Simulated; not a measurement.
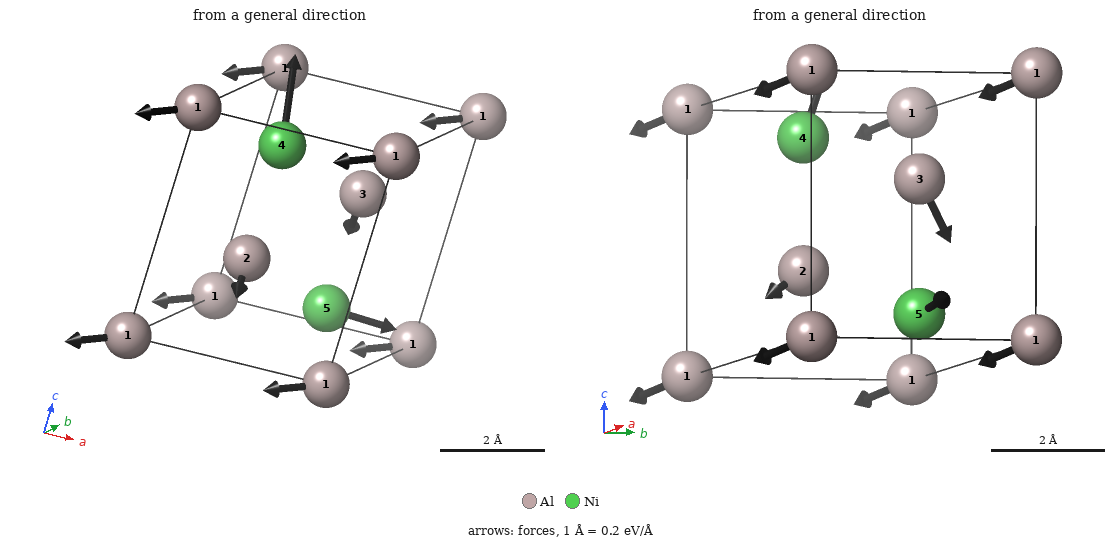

The crystal in a spheres-only representation, seen from two general directions. The parallelepiped is the cell (the run's own, in a reduced setting). The arrows are the computed forces on the atoms.

System: Al3Ni2. Results below were computed with DFT PBEsol, scalar-relativistic, plane waves, PAW; the settings were plane-wave cutoff 420 eV, k-points about 0.16 Å⁻¹ apart, Gaussian smearing of 0.15 eV, no spin polarisation (a spin-restricted run, not always the ground state).

Do the forces show a relaxed structure?

Answer. No. The atoms still feel forces of up to about 0.27 eV/Å, far above a usual threshold of 0.01 to 0.03 eV/Å.

On which atom is the force largest?

Answer. Ni4, about 0.27 eV/Å.

How large is the mean force on each element?

Answer. Mean magnitudes: about Al 0.15 eV/Å, Ni 0.23 eV/Å.

Its origin is a structure listed in the Materials Project. The cell was then strained or its atoms displaced on purpose. It was run through an electronic-structure code as a DFT input.

The PBEsol single point behind this (5 atoms in its input) took 50 s of wall time on 2 threads of Arm Neoverse V1, with a peak memory of 0.99 GiB. The host was shared with other jobs. The program was a development build.
